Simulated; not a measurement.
Structure data:

```cif
data_structure
_symmetry_space_group_name_H-M 'A m a 2'
_symmetry_Int_Tables_number 40
_cell_length_a 8.1851
_cell_length_b 8.6875
_cell_length_c 4.8906
_cell_angle_alpha 90.000
_cell_angle_beta 90.000
_cell_angle_gamma 90.000
_cell_volume 347.76
loop_
_atom_site_label
_atom_site_type_symbol
_atom_site_symmetry_multiplicity
_atom_site_Wyckoff_symbol
_atom_site_fract_x
_atom_site_fract_y
_atom_site_fract_z
_atom_site_occupancy
Si1 Si 8 c 0.93727 0.33601 0.99551 1
O1 O 4 a 0.00000 0.00000 0.38432 1
O2 O 8 c 0.54794 0.21225 0.75282 1
O3 O 4 b 0.25000 0.15483 0.59201 1
```

### Describe the structure that this file defines.

The formula is SiO$_{2}$. Space group: Ama2 (No. 40). Lattice: base-centred orthorhombic. With Z = 8, the cell contains 8 Si, 16 O. The polyhedra are SiO4 tetrahedra; they share corners. Si is surrounded by four O in a tetrahedral arrangement at 1.61 Å. The neighbours of O are two Si in a bent arrangement at 1.61 Å. The bonds build a three-dimensional framework.

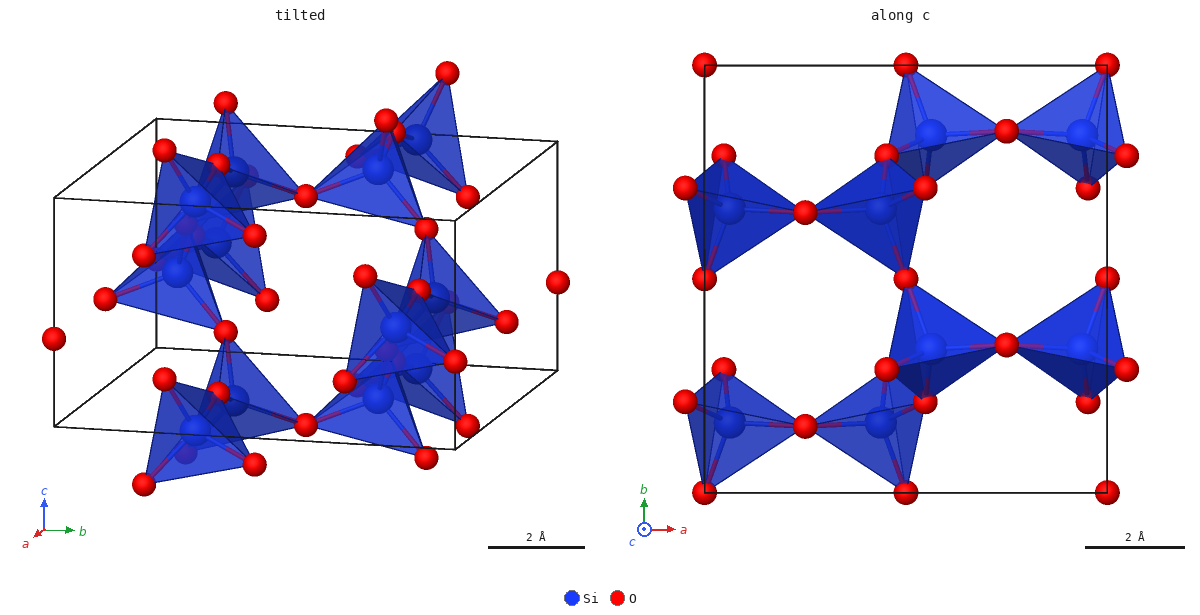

The image is a polyhedral drawing of a crystal, viewed slightly off an axis and along the c axis. Atoms at the boundary of the conventional unit cell (the box) are drawn once for each face, edge or corner they touch. A few atoms beyond the faces are included.

The structure was taken from a structure listed in the Materials Project. It was relaxed at fixed volume with DFT LDA, scalar-relativistic, plane waves, PAW.

The LDA fixed-volume relaxation behind this (12 atoms in its input) took 64 s (wall time) on 2 threads of Arm Neoverse V2, with a peak memory of 0.51 GiB. Command: `dft run input.yaml --threads 2 --pin off --max-ram 5120MiB --backend cpu --events-out ev --progress --plain --runs-dir out`. The host was shared with other jobs. The program was a development build.
